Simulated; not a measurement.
# Run report: Al6BN6, geometry relaxation (part 1 of 3)

Al6BN6 (slab, 13 atoms in the cell), computed with DFT r2SCAN, scalar-relativistic, plane waves, PAW, spin-polarised.

The structure derives from an entry of the Crystallography Open Database. The input holds or restrains some coordinates. Forces given for the steps count only the free coordinates. It belongs to a series of runs on one base structure; here: B put at a hollow Al-N-Al site. Figures and captions count atoms from 1; the log counts them from 0 in places.

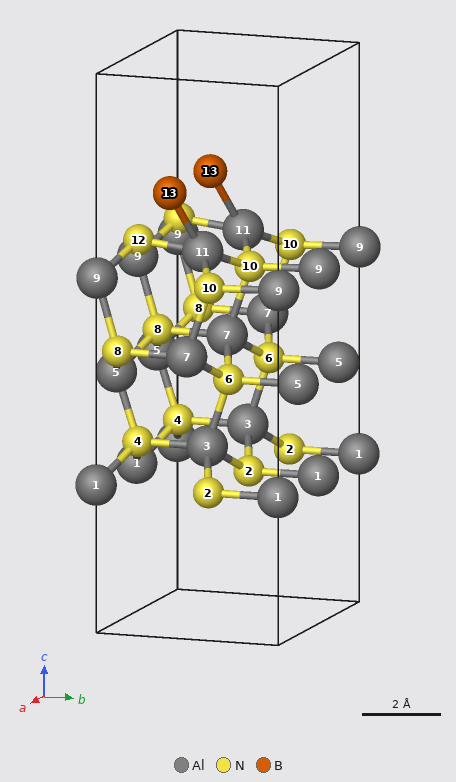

Fig. 1: The starting structure (ball-and-stick view of the 2 × 1 repeat of the cell, with the vacuum cut short, seen slightly off an axis; atoms are numbered from 1 in the order of the input). An atom can appear more than once, as a periodic image.

**Key numbers**

| quantity | value |
| --- | --- |
| outcome | converged under the restraints of the input |
| electrons treated | 51 |
| free energy | −5720.2564 eV |
| work function, top face | 4.32 eV |
| work function, bottom face | 3.57 eV |
| Fermi energy | 0.807 eV |
| gap on the k-point mesh | none (metallic) |
| net moment of the cell | 1.00 μB |
| integrated absolute moment | 1.06 μB |
| final volume | 390.95 Å³ |
| work function (upper face) | 4.32 eV |
| largest force (length of the vector) at the end, held atoms and coordinates included | 2.569 eV/Å |
| hardware | 2 threads of Intel Xeon (Sapphire Rapids), 32 GiB of memory available, shared host |
| wall time | 37 min (CPU time 74 min) |
| peak memory | 2.8 GiB |

**Notes**

The electronic state found may not be the lowest one. Notes on the run: the exchange-correlation potential is rough where the density is thin.

**Input**
```yaml
crystal:
  lattice:
    - [3.1066653462, 0.0, 0.0]
    - [0.0, 4.9784048411, 0.0]
    - [0.0, 0.0, 25.2777192586]
  atoms:
    - { symbol: Al, position: [0.0, 0.998307098, 0.3362645147] }
    - { symbol: "N", position: [0.0, 0.616692902, 0.3362645147] }
    - { symbol: Al, position: [0.5, 0.498307098, 0.371743073] }
    - { symbol: "N", position: [0.5, 0.116692902, 0.371743073] }
    - { symbol: Al, position: [0.5, 0.998307098, 0.4427001897] }
    - { symbol: "N", position: [0.5, 0.616692902, 0.4427001897] }
    - { symbol: Al, position: [0.0, 0.4963504964, 0.4760801696] }
    - { symbol: "N", position: [0.0, 0.1166534295, 0.4769050737] }
    - { symbol: Al, position: [0.0, 1.0037511987, 0.5515439175] }
    - { symbol: "N", position: [0.0, 0.6223036345, 0.5490497366] }
    - { symbol: Al, position: [0.5, 0.4730790238, 0.5738905401] }
    - { symbol: "N", position: [0.5, 0.1216986169, 0.5815206625] }
    - { symbol: B, position: [0.8333333333, 0.3663779523, 0.6408614592], spin: 1.0 }
basis:
  ecutwfc: 500
kpoints:
  mp_grid: { grid: [9, 6, 1] }
hamiltonian:
  xc: r2scan
scf:
  occupations: { method: gaussian, width: 0.05 }
output:
  forces: true
  eigenvalues: true
  populations: true
  write_density: true
  write_potential: true
  elf: true
  volumetric_format: npy
magnetization:
  spin_polarized: true
relax:
  adjacent_minimum: "off"
  f_tol: 0.03
  max_steps: 70
  constraints: [{ sites: [0, 1, 2, 3, 4, 5] }]
efield:
  axis: 3
  dipole_correction: true
  ramp_width: 0.04
```

Run as:
```bash
dft run input.yaml --threads 2 --pin off --max-ram 5120MiB --backend cpu --events-out ev --progress --plain --runs-dir out
```

**Log**
```
Engine: dft, x86_64-unknown-linux-gnu
Pseudopotentials: kind: paw
Pseudopotential: Al, paw, valence charge 3, recommended cutoff 500 eV (meta_gga), Al.paw
Pseudopotential: N, paw, valence charge 5, recommended cutoff 500 eV (meta_gga), N.paw
Pseudopotential: B, paw, valence charge 3, recommended cutoff 500 eV (meta_gga), B.paw
Functional definition: r2SCAN
  parameter k0 = 0.174
  parameter k1 = 0.065
  parameter a1 = 4.9479
  exchange = r2scan_x(k0 = k0, k1 = k1, a1 = a1)
  correlation = r2scan_c
Crystal: 13 atoms, lattice volume = 390.951 Å³
Basis set: ecut = 500 eV, 9965 PW (Γ), exchange–correlation on 96×160×768 points (64 copies of the dense FFT grid, shifted against one another)
Bands: 39, of which v1, the nominal top of the filled ones, is band 26 counted from 1 (25 counted from 0)
Symmetry: 1 space group operations
k-points: 28 of 54 (time reversal used)
Non-local potential: Al, projectors of the file, l = 0: 2, l = 1: 2, l = 2: 1
Non-local potential: N, projectors of the file, l = 0: 2, l = 1: 2, l = 2: 1
Non-local potential: B, projectors of the file, l = 0: 2, l = 1: 2, l = 2: 1
PAW form: soft (Blöchl's): semilocal exchange-correlation on the pseudo side does not see the compensation charge
PAW frozen core: Al, regenerated for the run's functional (the file was generated under x = pbe(κ = 0.804, μ = 0.2195149727645171), c = pbe(β = 0.06672455060314922))
PAW frozen core: N, regenerated for the run's functional (the file was generated under x = pbe(κ = 0.804, μ = 0.2195149727645171), c = pbe(β = 0.06672455060314922))
PAW frozen core: B, regenerated for the run's functional (the file was generated under x = pbe(κ = 0.804, μ = 0.2195149727645171), c = pbe(β = 0.06672455060314922))
PAW one-centre angular grid: Al, 302 points (default); XC on 160 Gauss nodes
PAW one-centre angular grid: N, 302 points (default); XC on 160 Gauss nodes
PAW one-centre angular grid: B, 302 points (default); XC on 160 Gauss nodes
Initial density: superposition of atomic densities (neutral atoms: chi_scale 0, normalization atom)
Starting moments: Σ|m| = 1 μB on 1 of 13 sites
Initial wavefunctions: pseudopotential atomic-orbital guess
Functional: x = r2scan, c = r2scan; τ floored in thin density (d = 2e-4 eV/Å³)
SCF iter   1: F=—  HF=-5731.619032 eV  |F-HF|=—  |Δ(HF+E_count)|=         —  Δρ=5.12e-2 (↑5.12e-2 ↓5.07e-2)  dr2=5.68e1  dr2_τ=1.23e0  dr2_m=5.05e-2  M=0.555 μB ∫|m|=0.579 μB  β_m=0.30  ethr=3.10e-3  p=-0.000 e·Å  D=-1.65e-7 V/Å  ΔV_dip=0.00 eV  dr2_dipole=3.22e-2  V_vac-E_F(+/−)=6.92/6.92 eV  ⟨swp⟩=8.9  Hψ=12727  notcnv=0  defer=80
efield: sawtooth ramp at fractional position 0.9686 (placed from the atoms, in the widest stretch of the axis that holds none; the zero of the levels goes with the place), width 0.0400; the density the first Hamiltonian is built on has a dipole p = -0.000 e·Å; the dipole correction subtracts the counter field D = -1.65e-7 V/Å, which shifts the + side's vacuum level by +0.00 eV against the − side's; the planar-averaged density in the ramp window peaks in size at 2.5e-7 e/Å³
preconditioner: auto → Resta (q_TF=auto, 1.943 Å⁻¹)  ε∞=2.1  [insulator: Δε(μ)=0.048 eV  Ē_g=11.426 eV  σ=0.050 eV  W_gap=0.50  n_scr=36 (ndim 8)  ℏωp=11.7 eV  f_vac=0.555  D(μ)=2.24/eV (n_scr^D=8)  ε∞_Penn≈2.1  vacuum switching on, ρ_ref=9.5e-3 e/Å³]
spin=Collinear: Resta preconditioning applied to the charge; magnetization (m = ρ↑ − ρ↓) channel mixes plain (no charge-response kernel on spin).
SCF iter   2: F=—  HF=-5718.258846 eV  |F-HF|=—  |Δ(HF+E_count)|=    1.34e1  Δρ=2.08e-2 (↑2.08e-2 ↓1.99e-2)  dr2=8.73e0  dr2_τ=1.87e-1  dr2_m=3.72e-2  M=0.964 μB ∫|m|=0.991 μB  β_m=1.00  ethr=3.10e-3  p=0.054 e·Å  D=2.50e-2 V/Å  ΔV_dip=-0.63 eV  dr2_dipole=7.33e-2  V_vac-E_F(+/−)=5.68/6.31 eV  ⟨swp⟩=4.9  Hψ=6154  notcnv=0  defer=425  κ⁻¹=1.0e0(r=1)
SCF iter   3: F=—  HF=-5717.264568 eV  |F-HF|=—  |Δ(HF+E_count)|=   9.94e-1  Δρ=1.19e-2 (↑1.19e-2 ↓1.15e-2)  dr2=1.33e0  dr2_τ=4.95e-2  dr2_m=1.35e-2  M=1.000 μB ∫|m|=1.022 μB  β_m=1.00  ethr=3.10e-3  p=-0.084 e·Å  D=-3.88e-2 V/Å  ΔV_dip=0.98 eV  dr2_dipole=1.34e-2  V_vac-E_F(+/−)=5.34/4.36 eV  ⟨swp⟩=3.5  Hψ=4728  notcnv=0  defer=423  κ⁻¹=2.4e-2(r=2)
SCF iter   4: F=—  HF=-5717.455643 eV  |F-HF|=—  |Δ(HF+E_count)|=   1.91e-1  Δρ=5.84e-3 (↑5.84e-3 ↓5.54e-3)  dr2=3.64e-1  dr2_τ=3.82e-3  dr2_m=3.57e-3  M=1.000 μB ∫|m|=1.031 μB  β_m=1.00  ethr=2.62e-3  p=-0.162 e·Å  D=-7.49e-2 V/Å  ΔV_dip=1.89 eV  dr2_dipole=7.69e-3  V_vac-E_F(+/−)=5.60/3.71 eV  ⟨swp⟩=3.2  Hψ=2863  notcnv=0  defer=407  κ⁻¹=4.1e-3(r=3)
SCF iter   5: F=—  HF=-5717.480663 eV  |F-HF|=—  |Δ(HF+E_count)|=   2.50e-2  Δρ=2.82e-3 (↑2.82e-3 ↓2.73e-3)  dr2=6.08e-2  dr2_τ=1.59e-3  dr2_m=8.56e-4  M=1.000 μB ∫|m|=1.046 μB  β_m=1.20  ethr=7.13e-4  p=-0.139 e·Å  D=-6.42e-2 V/Å  ΔV_dip=1.62 eV  dr2_dipole=5.19e-6  V_vac-E_F(+/−)=5.28/3.65 eV  ⟨swp⟩=4.7  Hψ=4022  notcnv=0  defer=392
Mixer restart at iter 5: flushing history
spin-set hold released at iteration 5 (site moments contracting): the magnetisation degrees of freedom join the quasi-Newton model from the next iteration; the mixer history was flushed
SCF iter   6: F=—  HF=-5717.486146 eV  |F-HF|=—  |Δ(HF+E_count)|=   5.48e-3  Δρ=1.74e-3 (↑1.74e-3 ↓1.72e-3)  dr2=2.59e-2  dr2_τ=4.13e-4  dr2_m=1.19e-4  M=1.000 μB ∫|m|=1.058 μB  β_m=1.20  ethr=1.19e-4  p=-0.139 e·Å  D=-6.46e-2 V/Å  ΔV_dip=1.63 eV  dr2_dipole=1.88e-5  V_vac-E_F(+/−)=5.30/3.67 eV  ⟨swp⟩=2.3  Hψ=3418  notcnv=0  defer=396  κ⁻¹=1.0e0(r=1)
SCF iter   7: F=—  HF=-5717.491186 eV  |F-HF|=—  |Δ(HF+E_count)|=   5.04e-3  Δρ=9.45e-4 (↑9.08e-4 ↓9.45e-4)  dr2=8.60e-3  dr2_τ=1.20e-4  dr2_m=1.12e-5  M=1.000 μB ∫|m|=1.067 μB  β_m=1.20  ethr=5.08e-5  p=-0.137 e·Å  D=-6.34e-2 V/Å  ΔV_dip=1.60 eV  dr2_dipole=3.91e-8  V_vac-E_F(+/−)=5.26/3.66 eV  ⟨swp⟩=2.2  Hψ=2484  notcnv=0  defer=396  κ⁻¹=1.7e-1(r=2)
SCF iter   8: F=—  HF=-5717.495420 eV  |F-HF|=—  |Δ(HF+E_count)|=   4.23e-3  Δρ=1.97e-4 (↑1.61e-4 ↓1.97e-4)  dr2=5.09e-4  dr2_τ=3.22e-6  dr2_m=1.47e-5  M=1.000 μB ∫|m|=1.072 μB  β_m=1.20  ethr=1.69e-5  p=-0.136 e·Å  D=-6.30e-2 V/Å  ΔV_dip=1.59 eV  dr2_dipole=4.98e-6  V_vac-E_F(+/−)=5.22/3.63 eV  ⟨swp⟩=2.8  Hψ=3558  notcnv=0  defer=397  κ⁻¹=1.5e-2(r=3)
SCF iter   9: F=—  HF=-5717.495825 eV  |F-HF|=—  |Δ(HF+E_count)|=   4.05e-4  Δρ=6.62e-5 (↑6.38e-5 ↓6.62e-5)  dr2=4.74e-5  dr2_τ=9.66e-7  dr2_m=1.25e-6  M=1.000 μB ∫|m|=1.069 μB  β_m=1.20  ethr=9.98e-7  p=-0.137 e·Å  D=-6.35e-2 V/Å  ΔV_dip=1.61 eV  dr2_dipole=5.51e-9  V_vac-E_F(+/−)=5.21/3.61 eV  ⟨swp⟩=2.7  Hψ=3581  notcnv=0  defer=396  κ⁻¹=3.3e-3(r=4)
SCF iter  10: F=—  HF=-5717.495888 eV  |F-HF|=—  |Δ(HF+E_count)|=   6.30e-5  Δρ=4.17e-5 (↑4.17e-5 ↓4.11e-5)  dr2=1.61e-5  dr2_τ=2.04e-7  dr2_m=2.46e-7  M=1.000 μB ∫|m|=1.069 μB  β_m=1.20  ethr=4.41e-8  p=-0.137 e·Å  D=-6.35e-2 V/Å  ΔV_dip=1.61 eV  dr2_dipole=1.49e-8  V_vac-E_F(+/−)=5.21/3.61 eV  ⟨swp⟩=35.9  Hψ=31456  notcnv=0  κ⁻¹=2.9e-4(r=5)
SCF iter  11: F=-5717.495922 eV  HF=-5717.495917 eV  |F-HF|=5.23e-6  |Δ(HF+E_count)|=   2.91e-5  Δρ=1.53e-5 (↑1.47e-5 ↓1.53e-5)  dr2=2.71e-6  dr2_τ=3.11e-8  dr2_m=3.25e-8  M=1.000 μB ∫|m|=1.068 μB  ethr=3.15e-8  p=-0.137 e·Å  D=-6.36e-2 V/Å  ΔV_dip=1.61 eV  dr2_dipole=2.33e-8  V_vac-E_F(+/−)=5.21/3.60 eV  ⟨swp⟩=17.8  Hψ=21352  notcnv=0
SCF 1 converged in 11 iterations: F = -5717.495922 eV  dr2 = 2.71e-6
  greatest PAW one-centre occupation: 0.807 electrons in one spin orbital (limit 2), on the N atom at site 11 (counted from 0), in its partial waves of l = 0
relax step   1: F+E_penalty+E_count = -5717.49592230 eV  Δ(F+E_penalty+E_count) = +0.000e0 eV  max|allowed force component| = 2.339e0 eV/Å  Δτ_max = 0.0000 Å  (11 SCF iters, dr2 threshold 2.25e-5 eV, accepted)
Initial density: handed on by an earlier stage of this run
Starting moments: Σ|m| = 1 μB on 1 of 13 sites; this step starts from the density that it was given
Initial wavefunctions: those handed on with the density
iter 1 solved again at ethr=2.25e-4 eV; its pass at ethr=3.10e-3 eV (dr2=1.15e-1 eV) is discarded
SCF iter   1: F=—  HF=-5717.904103 eV  |F-HF|=—  |Δ(HF+E_count)|=         —  Δρ=3.93e-3 (↑3.93e-3 ↓2.27e-3)  dr2=1.16e-1  dr2_τ=2.43e-2  dr2_m=1.49e-2  M=1.000 μB ∫|m|=1.091 μB  β_m=1.20  ethr=2.25e-4  p=-0.137 e·Å  D=-6.36e-2 V/Å  ΔV_dip=1.61 eV  dr2_dipole=5.10e-3  V_vac-E_F(+/−)=5.24/3.64 eV  ⟨swp⟩=1.9  Hψ=9320  notcnv=0  defer=412
efield: sawtooth ramp at fractional position 0.9686 (handed on by an earlier solve), width 0.0400; the density the first Hamiltonian is built on has a dipole p = -0.137 e·Å; the dipole correction subtracts the counter field D = -6.36e-2 V/Å, which shifts the + side's vacuum level by +1.61 eV against the − side's; the planar-averaged density in the ramp window peaks in size at 1.6e-7 e/Å³
preconditioner: auto → Resta (q_TF=auto, 1.943 Å⁻¹)  ε∞=2.3  [insulator: Δε(μ)=0.854 eV  Ē_g=11.951 eV  σ=0.050 eV  W_gap=1.00  n_scr=36 (ndim 8)  ℏωp=13.4 eV  f_vac=0.568  D(μ)=0.00/eV (n_scr^D=0)  ε∞_Penn≈2.3  vacuum switching on, ρ_ref=1.0e-2 e/Å³]
spin=Collinear: Resta preconditioning applied to the charge; magnetization (m = ρ↑ − ρ↓) channel mixes plain (no charge-response kernel on spin).
SCF iter   2: F=—  HF=-5717.933153 eV  |F-HF|=—  |Δ(HF+E_count)|=   2.91e-2  Δρ=1.80e-3 (↑1.80e-3 ↓1.68e-3)  dr2=3.63e-2  dr2_τ=1.71e-4  dr2_m=4.61e-4  M=1.000 μB ∫|m|=1.074 μB  β_m=1.20  ethr=2.25e-4  p=-0.118 e·Å  D=-5.45e-2 V/Å  ΔV_dip=1.38 eV  dr2_dipole=2.74e-4  V_vac-E_F(+/−)=5.23/3.85 eV  ⟨swp⟩=3.5  Hψ=3799  notcnv=0  defer=412  κ⁻¹=1.0e0(r=1)
SCF iter   3: F=—  HF=-5717.936267 eV  |F-HF|=—  |Δ(HF+E_count)|=   3.11e-3  Δρ=1.06e-3 (↑1.06e-3 ↓1.05e-3)  dr2=1.09e-2  dr2_τ=5.76e-5  dr2_m=3.49e-5  M=1.000 μB ∫|m|=1.074 μB  β_m=1.20  ethr=7.12e-5  p=-0.112 e·Å  D=-5.18e-2 V/Å  ΔV_dip=1.31 eV  dr2_dipole=3.65e-7  V_vac-E_F(+/−)=5.26/3.95 eV  ⟨swp⟩=2.2  Hψ=3956  notcnv=0  defer=426  κ⁻¹=7.9e-2(r=2)
SCF iter   4: F=—  HF=-5717.939963 eV  |F-HF|=—  |Δ(HF+E_count)|=   3.70e-3  Δρ=4.68e-4 (↑4.02e-4 ↓4.68e-4)  dr2=1.64e-3  dr2_τ=1.20e-5  dr2_m=1.40e-5  M=1.000 μB ∫|m|=1.077 μB  β_m=1.20  ethr=2.14e-5  p=-0.112 e·Å  D=-5.17e-2 V/Å  ΔV_dip=1.31 eV  dr2_dipole=9.96e-7  V_vac-E_F(+/−)=5.29/3.98 eV  ⟨swp⟩=2.1  Hψ=3271  notcnv=0  defer=436  κ⁻¹=1.1e-2(r=3)
SCF iter   5: F=—  HF=-5717.941358 eV  |F-HF|=—  |Δ(HF+E_count)|=   1.39e-3  Δρ=1.65e-4 (↑1.65e-4 ↓1.53e-4)  dr2=2.69e-4  dr2_τ=1.45e-6  dr2_m=7.22e-6  M=1.000 μB ∫|m|=1.076 μB  β_m=1.20  ethr=3.23e-6  p=-0.112 e·Å  D=-5.18e-2 V/Å  ΔV_dip=1.31 eV  dr2_dipole=3.55e-7  V_vac-E_F(+/−)=5.28/3.97 eV  ⟨swp⟩=2.1  Hψ=3177  notcnv=0  defer=437  κ⁻¹=2.0e-3(r=4)
SCF iter   6: F=—  HF=-5717.941626 eV  |F-HF|=—  |Δ(HF+E_count)|=   2.69e-4  Δρ=5.63e-5 (↑5.63e-5 ↓4.92e-5)  dr2=2.94e-5  dr2_τ=2.43e-7  dr2_m=2.48e-6  M=1.000 μB ∫|m|=1.074 μB  β_m=1.20  ethr=5.27e-7  p=-0.112 e·Å  D=-5.17e-2 V/Å  ΔV_dip=1.31 eV  dr2_dipole=1.24e-7  V_vac-E_F(+/−)=5.27/3.96 eV  ⟨swp⟩=2.2  Hψ=3093  notcnv=0  defer=437  κ⁻¹=4.1e-4(r=5)
SCF iter   7: F=—  HF=-5717.941668 eV  |F-HF|=—  |Δ(HF+E_count)|=   4.22e-5  Δρ=3.20e-5 (↑2.82e-5 ↓3.20e-5)  dr2=7.95e-6  dr2_τ=5.67e-8  dr2_m=8.95e-7  M=1.000 μB ∫|m|=1.073 μB  β_m=1.20  ethr=5.76e-8  p=-0.112 e·Å  D=-5.17e-2 V/Å  ΔV_dip=1.31 eV  dr2_dipole=5.23e-8  V_vac-E_F(+/−)=5.27/3.96 eV  ⟨swp⟩=27.2  Hψ=25643  notcnv=0  κ⁻¹=6.5e-5(r=6)
SCF iter   8: F=-5717.941690 eV  HF=-5717.941687 eV  |F-HF|=3.19e-6  |Δ(HF+E_count)|=   1.86e-5  Δρ=1.39e-5 (↑1.29e-5 ↓1.39e-5)  dr2=1.50e-6  dr2_τ=1.60e-8  dr2_m=1.33e-7  M=1.000 μB ∫|m|=1.072 μB  ethr=1.56e-8  p=-0.112 e·Å  D=-5.18e-2 V/Å  ΔV_dip=1.31 eV  dr2_dipole=7.77e-9  V_vac-E_F(+/−)=5.27/3.96 eV  ⟨swp⟩=18.2  Hψ=21370  notcnv=0
SCF 2 converged in 8 iterations: F = -5717.941690 eV  dr2 = 1.50e-6
[... from here on the iterations of each SCF are left out, up to the last one ...]
relax step   2: F+E_penalty+E_count = -5717.94169025 eV  Δ(F+E_penalty+E_count) = -4.458e-1 eV  max|allowed force component| = 1.399e0 eV/Å  Δτ_max = 0.1948 Å  (8 SCF iters, dr2 threshold 1.00e-4 eV, accepted)
[... from here on the SCF iterations and repeated set-up lines of each step are left out, up to the last step ...]
SCF 3 converged in 7 iterations: F = -5718.287629 eV  dr2 = 7.13e-6
relax step   3: F+E_penalty+E_count = -5718.28762895 eV  Δ(F+E_penalty+E_count) = -3.459e-1 eV  max|allowed force component| = 9.779e-1 eV/Å  Δτ_max = 0.1951 Å  (7 SCF iters, dr2 threshold 1.00e-4 eV, accepted)
SCF 4 converged in 7 iterations: F = -5718.693074 eV  dr2 = 1.01e-5
relax step   4: F+E_penalty+E_count = -5718.69307352 eV  Δ(F+E_penalty+E_count) = -4.054e-1 eV  max|allowed force component| = 1.657e0 eV/Å  Δτ_max = 0.1952 Å  (7 SCF iters, dr2 threshold 1.00e-4 eV, accepted)
SCF 5 converged in 10 iterations: F = -5719.164781 eV  dr2 = 1.71e-5
relax step   5: F+E_penalty+E_count = -5719.16478082 eV  Δ(F+E_penalty+E_count) = -4.717e-1 eV  max|allowed force component| = 1.871e0 eV/Å  Δτ_max = 0.1912 Å  (10 SCF iters, dr2 threshold 1.00e-4 eV, accepted)
SCF 6 converged in 39 iterations: F = -5719.518380 eV  dr2 = 3.32e-7
```
